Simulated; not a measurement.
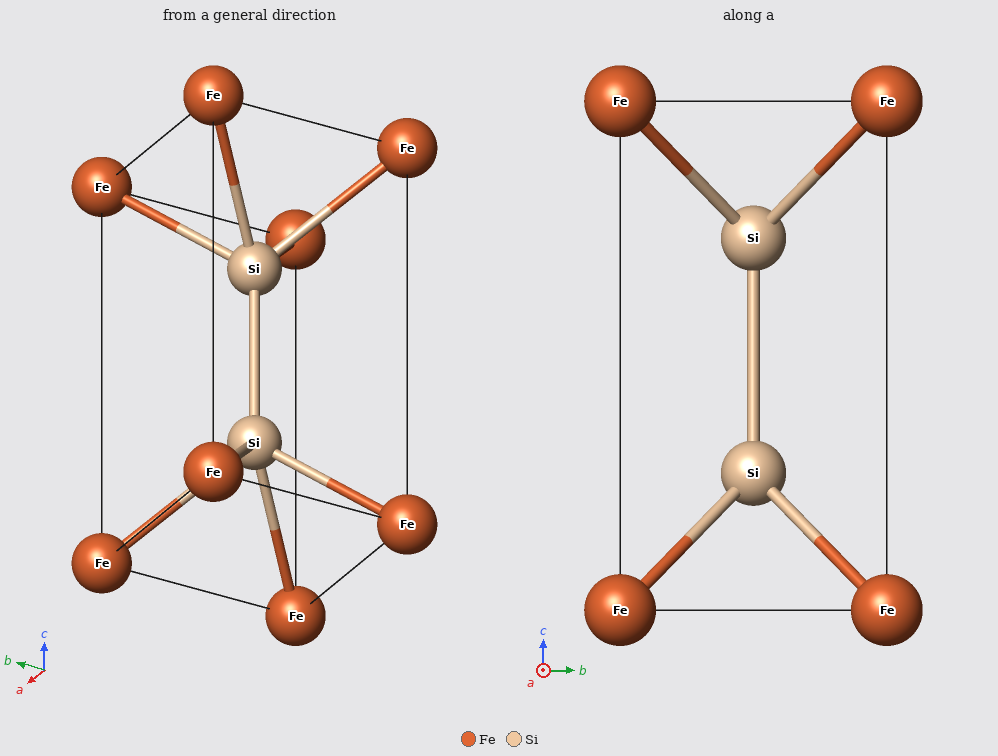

An orthographic ball-and-stick view of the structure, from a general direction and along the a axis. Thin lines show the conventional unit cell, with boundary atoms drawn in all their periodic places.

The cell is given by a = 2.757 Å, b = 2.757 Å, c = 5.260 Å, α = 90.00°, β = 90.00°, γ = 90.00°.

Connected in the drawing: Fe–Si up to 3.04 Å, Si–Si up to 2.58 Å (cut-off distances).

**What is the formula unit?**

FeSi2. The cell holds 1 Fe, 2 Si, counting shared atoms by their share.

**What is the Hermann-Mauguin symbol of the space group?**

P4/mmm (No. 123), with Fe on 1a and Si on 2h.

**Describe the environment of the Si atoms.**

Four Fe and one Si (about 2.4 Å to Fe, 2.4 Å to Si).

**How do the bonded atoms link up through the crystal?**

The bonds build a three-dimensional framework.

The cell started as a structure as deposited in the Crystallography Open Database. Later steps of the study changed the cell or its atoms. The atoms were relaxed in a fixed cell with the program, DFT PBEsol, scalar-relativistic, plane waves, PAW.

At this level of theory the run's own cell isn't at rest (stretched, at -14 GPa), so its distances can differ from those at equilibrium, the more so the softer the solid.

The PBEsol relaxation behind this (3 atoms in its input) took 21 s of wall time on one thread (processor not recorded). The program was a development build.
